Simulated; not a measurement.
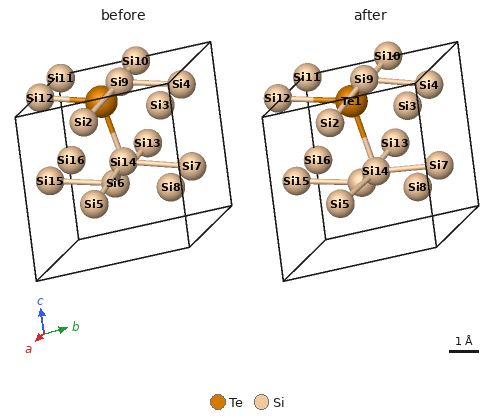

The structure of a defect cell of composition Si$_{15}$Te before (left) and after (right) a relaxation, at one scale.

Style: ball-and-stick. Shown: the cell of the calculation, reduced to other axes (origin shifted), slightly off an axis. Lengths and directions refer to the drawn axes.

Case: Te on a Si site (a), charge +0, atoms relaxed at the host's cell.

The calculation used an electronic-structure code, DFT PBE, scalar-relativistic, plane waves, PAW. Set-up: plane-wave cutoff 420 eV; k-point mesh 2 × 2 × 2; occupations gaussian; smearing width 0.01 eV; no spin polarisation; atoms relaxed in a fixed cell; force threshold 0.025 eV/Å; at most 45 steps.

What changed between the two?

The atom that moves furthest is Si14 (0.41 Å along [1 1 −2]). Largest moves by element: Si 0.41 Å, Te 0.11 Å. The lattice vectors keep their values. Near-neighbour distances that change, for instance: Te1–Si12 2.219 → 2.664 Å, Te1–Si14 2.301 → 2.660 Å, Te1–Si10 2.405 → 2.661 Å, Si7–Si14 2.508 → 2.313 Å. Among the angles between lasting bonds that change: Si12–Si7–Si14 111.8° → 94.1°, Si9–Si6–Si14 110.7° → 94.5°, Si10–Si3–Si12 109.8° → 94.0°. Over 4 geometry steps the energy falls by 2.587 eV per cell of the calculation. Largest force component: 4 eV/Å at the start, 0.0067 eV/Å at the end. The run took 22 s on 4 threads of Intel(R) Xeon(R) Processor @ 2.10GHz (Emerald Rapids), on a shared host, peak memory 0.88 GiB.

Limits of the set-up: the k-point mesh is coarse for a cell with partly filled bands; the periodic images lie only 7.7 Å apart, so the values are limited by the cell's size.
